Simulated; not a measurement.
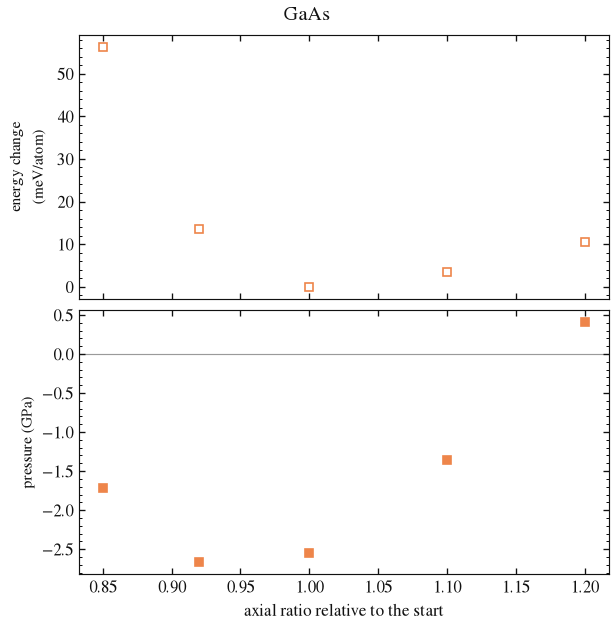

The plot gives the computed energy change and pressure against relative axial ratio for GaAs, space group Imm2 (No. 44).

Structure:
```yaml
crystal:
  lattice:
    - [-2.47805, 2.63170, 1.48483]
    - [2.47805, -2.63170, 1.48483]
    - [2.47805, 2.63170, -1.48483]
  atoms:
    - { symbol: Ga, position: [0.60206, 0.10206, 0.50000] }
    - { symbol: As, position: [0.95242, 0.95242, 0.00000] }
```

Calculation: deformation of a crystal at fixed volume, lengths along the axis scaled against those across it, fractional coordinates fixed, by plane-wave density functional theory with PAW datasets, free energies less that of the undisturbed cell, pressure positive in compression; scalar-relativistic. Level: r2SCAN, no spin polarisation.

- wave cutoff: 500 eV
- k mesh: 20×20×20
- occupations: Gaussian
- smearing width: 0.15 eV
- k shift: (0, 0, 0) (mesh steps)
- start: as given
- path: axial
- axis direction: (0, 0, 1) (Cartesian unit vector)

Where is the energy change lowest, and are there other minima?

Answer. The lowest computed point is at relative axial ratio 1.00 (0.00 meV/atom), and no other minimum shows among the points.

How does the pressure vary with relative axial ratio?

Answer. It goes from −1.716 GPa at relative axial ratio 0.85 to 0.405 GPa at 1.20, not monotonically, with a low of −2.667 GPa at 0.92, and changes sign near 1.18.

Limits of the calculation: reference crystal is not relaxed; the atomic fractions, and in a volume scan the shape, are frozen while scaling, which makes layered, chain and framework solids too stiff.

Time and hardware: 5 of the runs behind this (r2SCAN single point; inputs of 2 atoms) took 3 to 3.2 min of wall time each (median 3.1 min), on one thread of Arm Neoverse V1. Launch command: `dft run input.yaml --threads 1 --pin off --max-ram 2560MiB --backend cpu --events-out ev --progress --plain --runs-dir out`. The hosts were shared, and the program was a development build.
